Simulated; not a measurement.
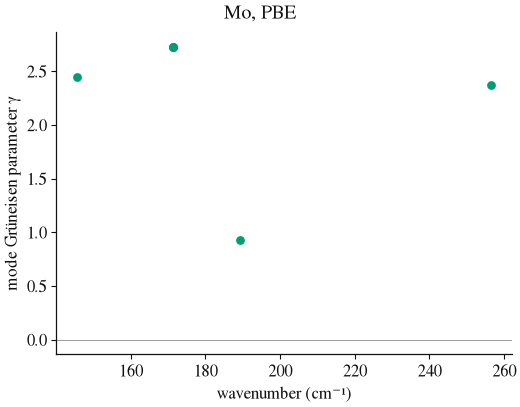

The picture above shows the mode Grüneisen parameters against frequency for Mo, space group Im-3m (No. 229).

Starting cell:
```yaml
crystal:
  lattice:
    - [-1.58071, 1.58071, 1.58071]
    - [1.58071, -1.58071, 1.58071]
    - [1.58071, 1.58071, -1.58071]
  atoms:
    - { symbol: Mo, position: [0.00000, 0.00000, 0.00000] }
```

Method: mode Grüneisen parameters, minus d ln(frequency) over d ln(volume), from cells at 0.98 and 1.02 times the rest volume with shape and atoms relaxed, modes matched by rank; plane waves with PAW datasets, Γ-centred k mesh. Level: PBE, no spin polarisation.

- wave cutoff: 420 eV
- k mesh: 20×20×20
- occupations: Fermi–Dirac
- smearing width: 0.15 eV
- phonon method: linear response
- q mesh: 2×2×2

What range do the mode Grüneisen parameters cover, and does any mode soften under pressure?

They run from 0.93 to 2.73; none is negative, so every mode shown stiffens under compression.

Note: levels loosely converged; metal sensitive to the k mesh.

The computed values:

| at | frequency (cm⁻¹) | γ |
| --- | --- | --- |
| (0 0 −0.5) | 145.6 | 2.45 |
| (0 0 −0.5) | 189.3 | 0.93 |
| (0 0 −0.5) | 256.5 | 2.37 |
| (−0.5 −0.5 −0.5) | 171.4 | 2.73 |
| (−0.5 −0.5 −0.5) | 171.4 | 2.73 |
| (−0.5 −0.5 −0.5) | 171.4 | 2.73 |

Wall times: PBE single point (2 runs), 1.7 to 1.8 s each; PBE cell relaxation, 8.8 s; PBE phonon run (3 runs), 54 to 56 s each. They ran on one thread of Intel Xeon Platinum 8488C (Sapphire Rapids). This isn't a like-for-like benchmark. The hosts were shared, so the times are rough. The program was a development build.
